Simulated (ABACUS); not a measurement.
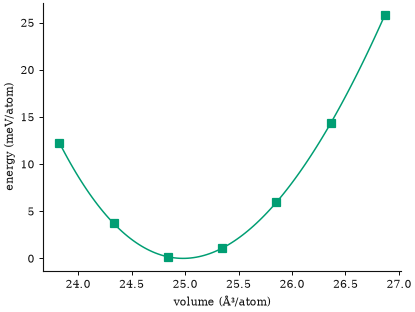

The figure shows the energy against volume.

How it was computed, with ABACUS 3.10.1: DFT in plane waves or numerical atomic orbitals with pseudopotentials, no spin polarisation; energies at scaled volumes of the given cell, shape and fractions fixed, counted from the fit's minimum, third-order Birch-Murnaghan fit. Level: PBE.

Q: For which of these solids was it computed?
A. SbAs, R-3m (No. 166)
B. GaP, R-3m (No. 166)
C. Ge₂Mo, I4/mmm (No. 139)

A: A, SbAs: energy from 0.15 meV/atom to 25.79 meV/atom, V0 24.98 Å³/atom, B0 66.9 GPa. The others give: GaP, energy from 0.02 meV/atom to 20.15 meV/atom, V0 21.07 Å³/atom, B0 70.9 GPa; Ge₂Mo, energy from 0.17 meV/atom to 63.52 meV/atom, V0 15.41 Å³/atom, B0 164 GPa.

For GaP, limits of the calculation: the atomic fractions, and in a volume scan the shape, are frozen while scaling, which makes layered, chain and framework solids too stiff.

For Ge₂Mo, limits of the calculation: the atomic fractions, and in a volume scan the shape, are frozen while scaling, which makes layered, chain and framework solids too stiff.

For SbAs, limits of the calculation: home made orbitals; the atomic fractions, and in a volume scan the shape, are frozen while scaling, which makes layered, chain and framework solids too stiff.

Timing: 24 timed runs behind this (PBE equation of state; inputs of 2 to 4 atoms) took 9.3 s to 6.3 min of wall time each (median 44 s), on 4 MPI ranks of AMD EPYC 9R45 (Zen 5) or Intel Xeon Platinum 8488C (Sapphire Rapids). Launch command: `OMP_NUM_THREADS=1 mpirun -np 4 abacus > log`. The hosts were shared with other jobs.
